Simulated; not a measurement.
System: HgPt, space group P4/mmm (No. 123).

The given structure:
```yaml
crystal:
  lattice:
    - [3.00391, 0.00000, 0.00000]
    - [0.00000, 3.00391, 0.00000]
    - [0.00000, 0.00000, 3.89889]
  atoms:
    - { symbol: Hg, position: [0.00000, 0.00000, 0.00000] }
    - { symbol: Pt, position: [0.50000, 0.50000, 0.50000] }
```

One of the inputs:
```
crystal:
  lattice:
    - [2.971, 0.0, 0.0]
    - [0.0, 2.971, 0.0]
    - [0.0, 0.0, 3.825]
  atoms:
    - { symbol: Hg, position: [0.0, 0.0, 0.0] }
    - { symbol: Pt, position: [0.5, 0.5, 0.5] }
basis:
  ecutwfc: 500
kpoints:
  mp_grid: { grid: [14, 14, 12] }
hamiltonian:
  xc: r2scan
scf:
  occupations: { method: gaussian, width: 0.1 }
output:
  forces: true
  stress: true
  eigenvalues: true
  write_density: true
  write_potential: true
  elf: true
  volumetric_format: npy
relax:
  adjacent_minimum: "off"
  f_tol: 0.005
  max_steps: 80
  cell: { stress_tol: 0.05 }
```

Run as:
```bash
dft run input.yaml --threads 1 --pin off --max-ram 2560MiB --backend cpu --events-out ev --progress --plain --runs-dir out
```

Method: third-order Birch-Murnaghan fit to density functional energies at scaled volumes of the given relaxed cell, shape and atoms relaxed at each volume; energies count from the fitted minimum; plane waves with PAW datasets, Γ-centred k mesh. Level: r2SCAN, no spin polarisation.

- wave cutoff: 500 eV
- k mesh: 14×14×12
- occupations: Gaussian
- smearing width: 0.1 eV

What does the calculation give for the energy above the minimum against volume? The volume takes the values 15.480, 16.008, 16.535, 17.063, 17.591, 18.118, 18.646, 19.350 Å³/atom.

A third-order Birch–Murnaghan fit gives V0 = 17.59 Å³/atom, B0 = 162 GPa and B′ = 5.7. The energy above the minimum is 170.7 meV/atom at volume 15.480 Å³/atom and 71.7 meV/atom at 19.350 Å³/atom; the lowest computed point is at volume 17.591 Å³/atom (0.0 meV/atom), in a single well. The solid is metallic at every point.

| volume (Å³/atom) | energy above the minimum (meV/atom) |
| --- | --- |
| 15.480 | 170.7 |
| 16.008 | 89.2 |
| 16.535 | 36.9 |
| 17.063 | 8.6 |
| 17.591 | 0.0 |
| 18.118 | 7.4 |
| 18.646 | 28.1 |
| 19.350 | 71.7 |

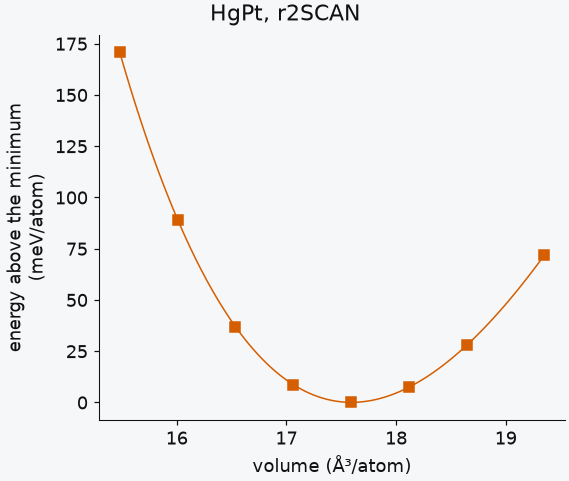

Wall times with 2 atoms in the input, where recorded: r2SCAN fixed-volume relaxation (7 runs), 51 s to 1.8 min each; r2SCAN cell relaxation, 6.1 min. They ran on one thread of Arm Neoverse V1 or Intel Xeon at 2.5 GHz (Skylake/Cascade Lake). The times give a sense of scale, and aren't a controlled comparison. The hosts were shared, and the program was a development build.
